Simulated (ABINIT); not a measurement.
# Positron calculation of CdSe (part 2 of 2)

Continued. System: CdSe (4 atoms in the cell). Method: Kohn-Sham DFT of a periodic cell, LDA, JTH PAW LDA v2.0, no spin polarisation (ABINIT 10.8.3); cutoff 326.54 eV, 5×5×3 k-mesh, fermi-dirac of 0.05 eV. The structure derives from an entry of the Crystallography Open Database.

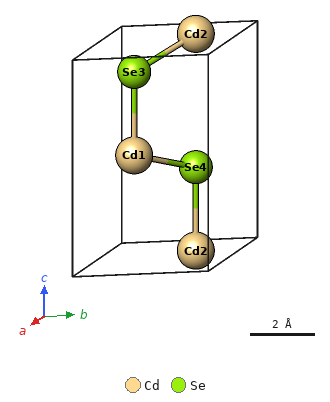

Figure 1. The input geometry (ball-and-stick view of the cell of the calculation, seen slightly off an axis; atoms are numbered from 1 in the order of the input).

Log, continued:
```
 cartesian forces (eV/Angstrom) at end:
    1      0.00000000000000    -0.00000000000000     0.25914951231565
    2     -0.00000000000000     0.00000000000000     0.25914951231565
    3     -0.00000000000000    -0.00000000000000    -0.25914951231565
    4     -0.00000000000000    -0.00000000000000    -0.25914951231565
 frms,max,avg= 1.4962004E-01 2.5914951E-01   0.000E+00  0.000E+00 -3.418E-05 e/A
 length scales=  1.000000000000  1.000000000000  1.000000000000 bohr
              =  0.529177210544  0.529177210544  0.529177210544 angstroms
 Fermi (or HOMO) energy (hartree) =   0.05545   Average Vxc (hartree)=  -0.33650
 Eigenvalues (hartree) for nkpt=  10  k points:
 kpt#   1, nband= 22, wtk=  0.01333, kpt=  0.0000  0.0000  0.0000 (reduced coord)
  -0.41922   -0.40538   -0.24516   -0.24516   -0.24301   -0.24301   -0.24281   -0.23188
  -0.23188   -0.22948   -0.22948   -0.21940   -0.11242    0.01992    0.01992    0.04619
   0.04684    0.04684    0.06212    0.11603    0.25769    0.25769
      occupation numbers for kpt#   1
   2.00000    2.00000    2.00000    2.00000    2.00000    2.00000    2.00000    2.00000
   2.00000    2.00000    2.00000    2.00000    2.00000    2.00000    2.00000    1.98713
   1.98172    1.98172    0.05148    0.00000    0.00000    0.00000
 prteigrs : prtvol=0 or 1, do not print more k-points.

--- !EnergyTerms
iteration_state     : {dtset: 1, }
comment             : Components of total free energy in Hartree
kinetic             :  3.25454975392250E+01
hartree             :  2.97123275160759E+01
xc                  : -1.89752720739323E+01
Ewald energy        : -8.17469325272095E+01
psp_core            :  5.27345017307029E+00
local_psp           : -9.01661579821635E+01
PAW spherical_terms :  8.58078571023037E+00
internal            : -1.14776301644704E+02
'-kT*entropy'       : -1.33743843747753E-05
total_energy        : -1.14776315019088E+02
total_energy_eV     : -3.12322263987479E+03
...

--- !EnergyTermsDC
iteration_state     : {dtset: 1, }
comment             : '"Double-counting" decomposition of free energy'
band_energy         : -6.67578531461604E+00
Ewald energy        : -8.17469325272095E+01
psp_core            :  5.27345017307029E+00
xc_dc               : -3.36343877397116E+01
PAW spherical_terms :  2.00735433541522E+00
internal            : -1.14776301073052E+02
'-kT*entropy'       : -1.33743843747753E-05
total_energy_dc     : -1.14776314447436E+02
total_energy_dc_eV  : -3.12322262431935E+03
...

--- !EnergyTermsWithPAWCore
iteration_state     : {dtset: 1, }
comment             : 'Components of total free energy, including PAW core contributions'
Total energy        : -1.60332820285544E+04
Total energy DC     : -1.60332820279827E+04
Total energy (eV)   : -4.36287830069739E+05
Total energy DC (eV): -4.36287830054184E+05
...

 Cartesian components of stress tensor (hartree/bohr^3)
  sigma(1 1)=  1.52883027E-04  sigma(3 2)=  0.00000000E+00
  sigma(2 2)=  1.52883027E-04  sigma(3 1)=  0.00000000E+00
  sigma(3 3)=  2.09700549E-04  sigma(2 1)= -5.04803236E-14

-Cartesian components of stress tensor (GPa)         [Pressure= -5.0552E+00 GPa]
- sigma(1 1)=  4.49797394E+00  sigma(3 2)=  0.00000000E+00
- sigma(2 2)=  4.49797393E+00  sigma(3 1)=  0.00000000E+00
- sigma(3 3)=  6.16960315E+00  sigma(2 1)= -1.48518240E-09

================================================================================
== DATASET  2 ==================================================================

--- !DatasetInfo
iteration_state: {dtset: 2, }
dimensions: {natom: 4, nkpt: 1, mband: 1, nsppol: 1, nspinor: 1, nspden: 1, mpw: 761, }
cutoff_energies: {ecut:  12.0, pawecutdg:  24.0, }
electrons: {nelect:   1.00000000E+00, charge:   0.00000000E+00, occopt:   2.00000000E+00, tsmear:   1.00000000E-02, }
meta: {optdriver: 0, ionmov: 0, optcell: 0, iscf: 17, paral_kgb: 0, }
...

 mkfilename : getden/=0, take file _DEN from output of DATASET   1.

 Exchange-correlation functional for the present dataset will be:
  LDA: Perdew-Wang 92 LSD fit to Ceperley-Alder data - ixc=7
  J.P.Perdew and Y.Wang, PRB 45, 13244 (1992)

 Real(R)+Recip(G) space primitive vectors, cartesian coordinates (Bohr,Bohr^-1):
 R(1)=  8.1258223  0.0000000  0.0000000  G(1)=  0.1230645  0.0710513  0.0000000
 R(2)= -4.0629112  7.0371686  0.0000000  G(2)=  0.0000000  0.1421026  0.0000000
 R(3)=  0.0000000  0.0000000 13.2658774  G(3)=  0.0000000  0.0000000  0.0753814
 Unit cell volume ucvol=  7.5857977E+02 bohr^3
 Angles (23,13,12)=  9.00000000E+01  9.00000000E+01  1.20000000E+02 degrees

 Coarse grid specifications (used for wave-functions):

 getcut: wavevector=  0.0000  0.0000  0.0000  ngfft=  27  27  45
         ecut(hartree)=     12.000   => boxcut(ratio)=   2.05389

 Fine grid specifications (used for densities):

 getcut: wavevector=  0.0000  0.0000  0.0000  ngfft=  36  36  60
         ecut(hartree)=     24.000   => boxcut(ratio)=   2.00893

--- Pseudopotential description ------------------------------------------------
- pspini: atom type   1  psp file is ./Cd.LDA_PW-JTH.xml
 Pseudopotential format is: paw10
 basis_size (lnmax)=  6 (lmn_size= 18), orbitals=   0   0   1   1   2   2
 Spheres core radius: rc_sph= 2.50233826
 Shapefunction is BESSEL type: shapef(r,l)=aa(1,l)*jl(q(1,l)*r)+aa(2,l)*jl(q(2,l)*r)
 Radius for shape functions =  2.31074885
 Compensation charge density is not taken into account in XC energy/potential

- pspini: atom type   2  psp file is ./Se.LDA_PW-JTH.xml
 Pseudopotential format is: paw10
 basis_size (lnmax)=  4 (lmn_size=  8), orbitals=   0   0   1   1
 Spheres core radius: rc_sph= 2.21132333
 Shapefunction is BESSEL type: shapef(r,l)=aa(1,l)*jl(q(1,l)*r)+aa(2,l)*jl(q(2,l)*r)
 Radius for shape functions =  2.00656599
 Compensation charge density is not taken into account in XC energy/potential

--------------------------------------------------------------------------------

================================================================================

--- !BeginCycle
iteration_state: {dtset: 2, }
solver: {iscf: 17, nstep: 80, nline: 4, wfoptalg: 10, }
tolerances: {toldfe: 1.00E-09, }
...

     iter   Etot(hartree)      deltaE(h)  residm     nres2
 ETOT  1  -115.03758469761    -1.150E+02 3.196E-01 1.349E-01
 ETOT  2  -115.13172564362    -9.414E-02 1.463E-02 3.643E-02
 ETOT  3  -115.13442842942    -2.703E-03 9.219E-03 1.700E-02
 ETOT  4  -115.13527405613    -8.456E-04 1.777E-03 1.071E-04
 ETOT  5  -115.13555362171    -2.796E-04 1.022E-03 1.869E-05
 ETOT  6  -115.13565036287    -9.674E-05 2.296E-04 2.113E-06
 ETOT  7  -115.13568494169    -3.458E-05 1.303E-04 1.995E-07
 ETOT  8  -115.13569768813    -1.275E-05 3.398E-05 3.637E-08
 ETOT  9  -115.13570255394    -4.866E-06 1.912E-05 4.862E-09
 ETOT 10  -115.13570446036    -1.906E-06 5.614E-06 5.810E-09
 ETOT 11  -115.13570523008    -7.697E-07 3.146E-06 5.413E-10
 ETOT 12  -115.13570554699    -3.169E-07 9.971E-07 2.068E-09
 ETOT 13  -115.13570568036    -1.334E-07 5.586E-07 2.426E-09
 ETOT 14  -115.13570573723    -5.687E-08 1.846E-07 2.710E-09
 ETOT 15  -115.13570576184    -2.461E-08 1.040E-07 1.739E-09
 ETOT 16  -115.13570577258    -1.074E-08 3.503E-08 2.249E-09
 ETOT 17  -115.13570577732    -4.737E-09 1.997E-08 1.067E-09
 ETOT 18  -115.13570577942    -2.102E-09 6.770E-09 1.491E-09
 ETOT 19  -115.13570578036    -9.396E-10 3.921E-09 1.317E-09
 ETOT 20  -115.13570578078    -4.221E-10 1.330E-09 1.723E-09

 At SCF step   20, etot is converged :
  for the second time, diff in etot=  4.221E-10 < toldfe=  1.000E-09

--- !ResultsGS
iteration_state: {dtset: 2, }
comment   : Summary of ground state results
lattice_vectors:
- [  8.1258223,   0.0000000,   0.0000000, ]
- [ -4.0629112,   7.0371686,   0.0000000, ]
- [  0.0000000,   0.0000000,  13.2658774, ]
lattice_lengths: [   8.12582,    8.12582,   13.26588, ]
lattice_angles: [ 90.000,  90.000, 120.000, ] # degrees, (23, 13, 12)
lattice_volume:   7.5857977E+02
convergence: {deltae: -4.221E-10, res2:  1.723E-09, residm:  1.330E-09, diffor:  0.000E+00, }
etotal    :  -1.15135706E+02
entropy   :   0.00000000E+00
fermie    :  -3.59391333E-01
cartesian_stress_tensor: null
pressure_GPa: null
xred      :
- [  6.6667E-01,   3.3333E-01,   5.0000E-01, Cd]
- [  3.3333E-01,   6.6667E-01,   0.0000E+00, Cd]
- [  6.6667E-01,   3.3333E-01,   8.8500E-01, Se]
- [  3.3333E-01,   6.6667E-01,   3.8500E-01, Se]
cartesian_forces: null
force_length_stats: {min: null, max: null, mean: null, }
...

 Integrated electronic density in atomic spheres:
 ------------------------------------------------
 Atom  Sphere_radius  Integrated_density
    1        2.50234          0.01504200
    2        2.50234          0.01504200
    3        2.21132          0.01347714
    4        2.21132          0.01347714

--------------------------------------------------------------------------------
 Results for electron-positron annihilation:

 # Zero-positron density limit of Arponen and Pajanne fitted by Sterne & Kaiser
   Ref.: P.A. Sterne and J.H. Kaiser, Phys. Rev. B 43, 13892 (1991)
 # Enhancement factor of Sterne & Kaiser
   Ref.: P.A. Sterne and J.H. Kaiser, Phys. Rev. B 43, 13892 (1991)

 Positron lifetime                         (ps)   =  2.60656088E+02
 Positron lifetime with IPM for core elec. (ps)   =  2.62540129E+02
 Annihilation rate                         (ns-1) =  3.83647283E+00
 Annihilation rate with IPM for core elec. (ns-1) =  3.80894153E+00

 Annihilation rate core/valence decomposition:
   Core    contribution to ann.rate          (ns-1) =  2.18791919E-01
   Valence contribution to ann.rate          (ns-1) =  3.61768091E+00
   Core    contribution to ann.rate with IPM (ns-1) =  1.77261171E-01
   Valence contribution to ann.rate with IPM (ns-1) =  3.63168036E+00

 Annihilation rate PAW decomposition:
   Plane-wave contribution to ann.rate          (ns-1) =  3.73154311E+00
   Plane-wave valence contribution to ann.rate  (ns-1) =  3.65356630E+00
   On-site core contribution to ann.rate        (ns-1) =  1.40815116E-01
   On-site valence contribution to ann.rate     (ns-1) = -3.58853975E-02
   Plane-wave contribution to ann.rate with IPM (ns-1) =  3.70517289E+00
   Plane-wave core contrb. to ann.rate with IPM (ns-1) =  3.65212324E-02

      (*) IPM=Independent particle Model

================================================================================

 ----iterations are completed or convergence reached----

 Mean square residual over all n,k,spin=   13.299E-10; max=  13.299E-10
 reduced coordinates (array xred) for    4 atoms
       0.666666666667      0.333333333333      0.500000000000
       0.333333333333      0.666666666667      0.000000000000
       0.666666666667      0.333333333333      0.885000000000
       0.333333333333      0.666666666667      0.385000000000
 rms dE/dt=  0.0000E+00; max dE/dt=  0.0000E+00; dE/dt below (all hartree)
    1       0.000000000000      0.000000000000      0.000000000000
    2       0.000000000000      0.000000000000      0.000000000000
    3       0.000000000000      0.000000000000      0.000000000000
    4       0.000000000000      0.000000000000      0.000000000000

 cartesian coordinates (angstrom) at end:
    1      2.14999999855267     1.24130307792961     3.50999999762595
    2      0.00000000001764     2.48260615585923     0.00000000000000
    3      2.14999999855267     1.24130307792961     6.21269999579792
    4      0.00000000001764     2.48260615585923     2.70269999817198
 length scales=  1.000000000000  1.000000000000  1.000000000000 bohr
              =  0.529177210544  0.529177210544  0.529177210544 angstroms
 Fermi (or HOMO) energy (hartree) =  -0.35939   Average Vxc (hartree)=  -0.31305
 Eigenvalues (hartree) for nkpt=   1  k points:
 kpt#   1, nband=  1, wtk=  1.00000, kpt=  0.0000  0.0000  0.0000 (reduced coord)
  -0.35939

--- !EnergyTerms
iteration_state     : {dtset: 2, }
comment             : Components of total free energy in Hartree
kinetic             :  1.00554806600902E-01
local_psp           : -7.29526790591321E-01
PAW spherical_terms : -5.81673212548671E-03
positronic          : -6.34788716115900E-01
electronic          : -1.14776314447436E+02
electron_positron_interaction:  2.75403530681211E-01
total_energy        : -1.15135699632871E+02
total_energy_eV     : -3.13300199341130E+03
...

--- !EnergyTermsDC
iteration_state     : {dtset: 2, }
comment             : '"Double-counting" decomposition of free energy'
band_energy         : -3.59391333348768E-01
PAW spherical_terms :  0.00000000000000E+00
electron_positron_dc: -2.75403530681365E-01
positronic          : -6.34794864030120E-01
electronic          : -1.14776314447436E+02
electron_positron_interaction:  2.75403530681211E-01
total_energy_dc     : -1.15135705780785E+02
total_energy_dc_eV  : -3.13300216070456E+03
...

== END DATASET(S) ==============================================================
================================================================================

 -outvars: echo values of variables after computation  --------
            acell      1.0000000000E+00  1.0000000000E+00  1.0000000000E+00 Bohr
           etotal1    -1.1477631445E+02
           etotal2    -1.1513570578E+02
            fcart1     3.3136895096E-28 -3.8263190610E-29  5.0396556354E-03
                      -1.9882137058E-28  2.6784233425E-28  5.0396556354E-03
                      -6.6273790192E-29 -1.1478957182E-28 -5.0396556354E-03
                      -6.6273790192E-29 -1.1478957182E-28 -5.0396556354E-03
            fcart2     9.9999999999E+99  9.9999999999E+99  9.9999999999E+99
                       9.9999999999E+99  9.9999999999E+99  9.9999999999E+99
                       9.9999999999E+99  9.9999999999E+99  9.9999999999E+99
                       9.9999999999E+99  9.9999999999E+99  9.9999999999E+99
            rprim      8.1258223359E+00  0.0000000000E+00  0.0000000000E+00
                      -4.0629111679E+00  7.0371685696E+00  0.0000000000E+00
                       0.0000000000E+00  0.0000000000E+00  1.3265877395E+01
           strten1     1.5288302674E-04  1.5288302660E-04  2.0970054895E-04
                       0.0000000000E+00  0.0000000000E+00 -5.0480323631E-14
           strten2     9.9999999999E+99  9.9999999999E+99  9.9999999999E+99
                       9.9999999999E+99  9.9999999999E+99  9.9999999999E+99
           xangst      2.1499999986E+00  1.2413030779E+00  3.5099999976E+00
                       1.7639165941E-11  2.4826061559E+00  0.0000000000E+00
                       2.1499999986E+00  1.2413030779E+00  6.2126999958E+00
                       1.7639165941E-11  2.4826061559E+00  2.7026999982E+00
             xred      6.6666666667E-01  3.3333333333E-01  5.0000000000E-01
                       3.3333333333E-01  6.6666666667E-01  0.0000000000E+00
                       6.6666666667E-01  3.3333333333E-01  8.8500000000E-01
                       3.3333333333E-01  6.6666666667E-01  3.8500000000E-01
 Calculation completed.
```

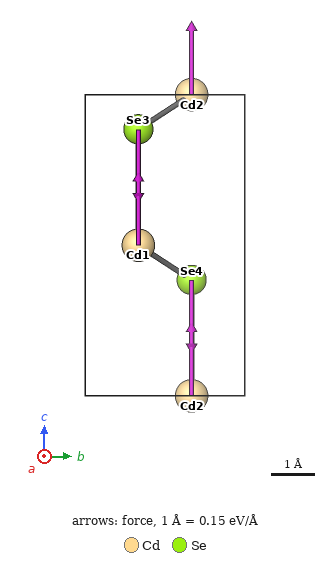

Figure 2. Forces on the atoms as pink arrows (ball-and-stick view of the cell of the calculation, along the a axis; atoms are numbered from 1 in the order of the input). The largest act on Cd1, Cd2 (0.26 eV/Å); Se3, Se4 (0.26 eV/Å). The geometry is not a stationary point of this energy.

This output came from the following input.

Input file:
```
# Datasets
ndtset 2

# Pseudopotentials
pp_dirpath "./"
pseudos "Cd.LDA_PW-JTH.xml, Se.LDA_PW-JTH.xml"

# Structure
acell 3*1.0
rprim
     8.1258223359     0.0000000000     0.0000000000
    -4.0629111679     7.0371685696     0.0000000000
     0.0000000000     0.0000000000    13.2658773949
ntypat 2
znucl 48 34
natom 4
typat 1 1 2 2
xred
            2/3            1/3            1/2
            1/3            2/3            0.0
            2/3            1/3   0.8850000000
            1/3            2/3   0.3850000000

# Plane-wave basis
ecut 12.0
pawecutdg 24.0

# Exchange and correlation
ixc 7

# SCF cycle
nstep 80

# Output
iomode 3
prteig 0
prtebands 0
prtwf 0

# Dataset 1: electrons
kptopt1 1
ngkpt1 5 5 3
nshiftk1 1
shiftk1 0.0 0.0 0.0
nband1 22
occopt1 3
tsmear1 0.00183747
tolvrs1 1.0e-10
prtden1 1

# Dataset 2: positron in the electrons' density
positron2 1
ixcpositron2 11
getden2 1
kptopt2 0
nkpt2 1
kpt2 0.0 0.0 0.0
nband2 1
occopt2 2
occ2 1.0
posocc2 1.0
toldfe2 1.0e-9
optforces2 0
optstress2 0
prtden2 0
```

Run as:
```bash
abinit run.abi > log 2>&1
```

Results in brief:

```csv
quantity,value
outcome,converged
space group (tolerance 0.01 Å),P6₃mc (186)
electrons treated,36
free energy,−3123.2226 eV
positron lifetime (one of the program's estimates),260.7 ps
Fermi energy,1.509 eV
gap on the k-point mesh,0.42 eV
pressure,−5.06 GPa
largest force (length of the vector),0.259 eV/Å
hardware,"1 thread of Arm Neoverse V2, 24 GiB of memory available, shared host"
wall time,19 s
peak memory,0.09 GiB
```

Points of doubt noted for this run: PAW basis incomplete for positron. The cell is under a tension of 5.1 GPa at this level, so it is not at its equilibrium volume.
